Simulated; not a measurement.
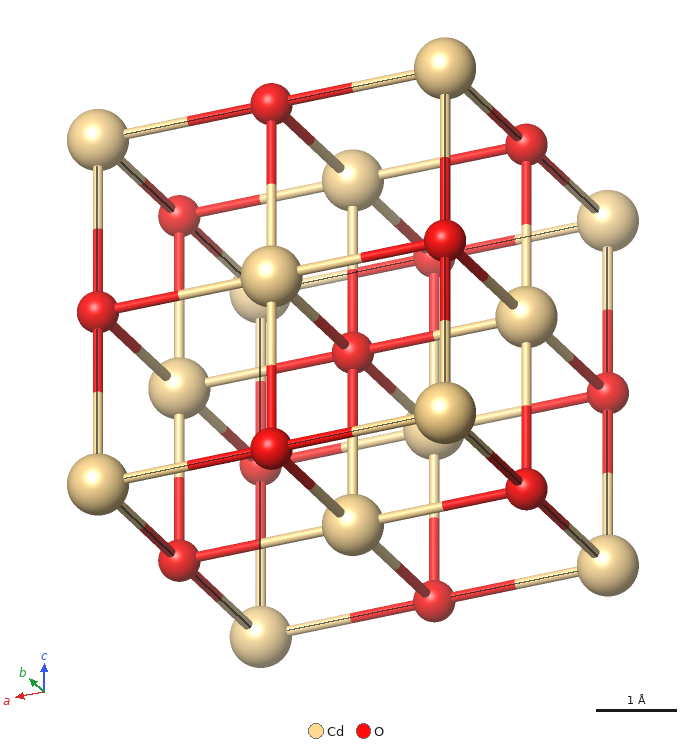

An orthographic ball-and-stick view of the structure, from a general direction. Atoms at the boundary of the conventional unit cell (the box) are drawn once for each face, edge or corner they touch.

Q: Work out the formula from the picture.

A: CdO. The cell holds 4 Cd, 4 O, counting shared atoms by their share.

Q: Give the space group.

A: Fm-3m (No. 225), with Cd on 4a and O on 4b.

Q: Structure type?

A: Rock salt (NaCl type).

Q: What are the neighbours of O?

A: Each O has six Cd in an octahedral arrangement at about 2.4 Å.

Q: What kind of network do the bonds form?

A: The bonds build a three-dimensional framework.

The initial geometry was a structure listed in the Materials Project. Earlier steps of the study may have refined or changed the cell and positions. It was the input of a calculation with the program.

The PBE single point behind this (2 atoms in its input) took 3.1 s of wall time on one thread (processor not recorded). Launch command: `dft run input.yaml --threads 1 --pin off --max-ram 1331MiB --backend cpu --events-out ev --progress --plain --runs-dir out`. The program was a development build.
